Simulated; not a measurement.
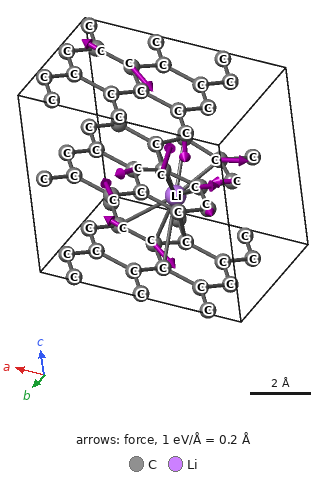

Starting geometry of a defect cell of composition LiC$_{36}$ with the computed forces as purple arrows. A ball-and-stick model of the cell of the calculation, reduced to other axes (origin shifted), seen from a free direction. Lengths and directions refer to the drawn axes.

Case: Li interstitial, charge +0, atoms relaxed at the host's cell.

Theory: DFT PBE+D3(BJ), scalar-relativistic, plane waves, PAW. Set-up: plane-wave cutoff 420 eV; k-point mesh 3 × 3 × 3; occupations gaussian; smearing width 0.01 eV; collinear spin; atoms relaxed in a fixed cell; force threshold 0.025 eV/Å; at most 45 steps.

What follows when this structure is relaxed?

It isn't relaxed: the largest force vector, on a C atom, is 9.11 eV/Å. The final displacements follow the starting forces only in part (cosine between the two patterns 0.47). The energy falls by 2.534 eV per cell of the calculation in 5 accepted moves (6 points after the start). The largest force component goes from 8.6 to 0.024 eV/Å. 1 step only repeated the SCF at the same geometry. The atom that moves furthest is a C atom (0.24 Å along [0 −3 2]). By element the largest moves are C 0.24 Å, Li 0.17 Å. The cell stays as it was. Near-neighbour distances that change, for instance: C–Li 1.934 → 2.190 Å, C–Li 2.045 → 2.188 Å, C–C 1.559 → 1.427 Å, C–Li 2.064 → 2.191 Å. Bond angles that change, for instance: C–C–C 131.2° → 119.9°, C–C–Li 138.7° → 128.9°, C–C–Li 138.0° → 128.7°. The program noted that the starting moments weren't kept.

Limits of the set-up: the periodic images lie only 7.4 Å apart, so the values are limited by the cell's size.

The PBE+D3(BJ) relaxation behind this (37 atoms in its input) took 3.5 min of wall time on 4 threads of Intel Xeon Platinum 8488C (Sapphire Rapids), with a peak memory of 1.6 GiB. The command was `dft run input.yaml --threads 4 --pin off --max-ram 10240MiB --backend cpu --events-out ev --progress --plain --runs-dir out`. The machine was shared, so the time is rough. The program was a development build.
